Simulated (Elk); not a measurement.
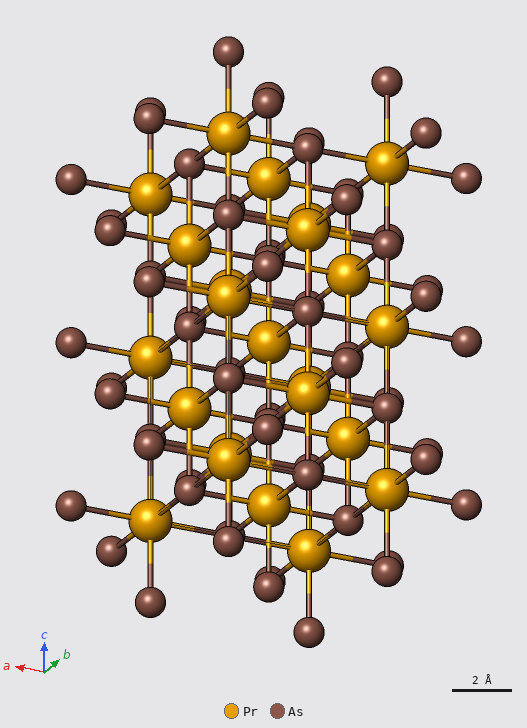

Ball-and-stick model, viewed from a general direction. Shown are 1×1×2 repeats of the conventional unit cell, one of them outlined in solid lines. A few atoms beyond the faces are included. Cell: a = 5.997 Å, b = 5.997 Å, c = 5.997 Å, α = 90.00°, β = 90.00°, γ = 90.00°.

- Its composition is PrAs.
- Space group Fm-3m (No. 225), lattice face-centred cubic.
- Type of structure: rock salt (NaCl type).
- With Z = 4, the cell contains 4 Pr, 4 As.
- The Pr atoms are each bonded to six As in an octahedral arrangement at about 3.0 Å. Each As atom has six Pr in an octahedral arrangement at about 3.0 Å around it.
- The bonds build a three-dimensional framework.

The structure comes from a structure as deposited in the Crystallography Open Database. Earlier steps of the study may have refined or changed the cell and positions. It was run through Elk as a DFT input.

The Elk run behind this (2 atoms in its input) took 1.8 min (wall time) on one thread (processor not recorded).
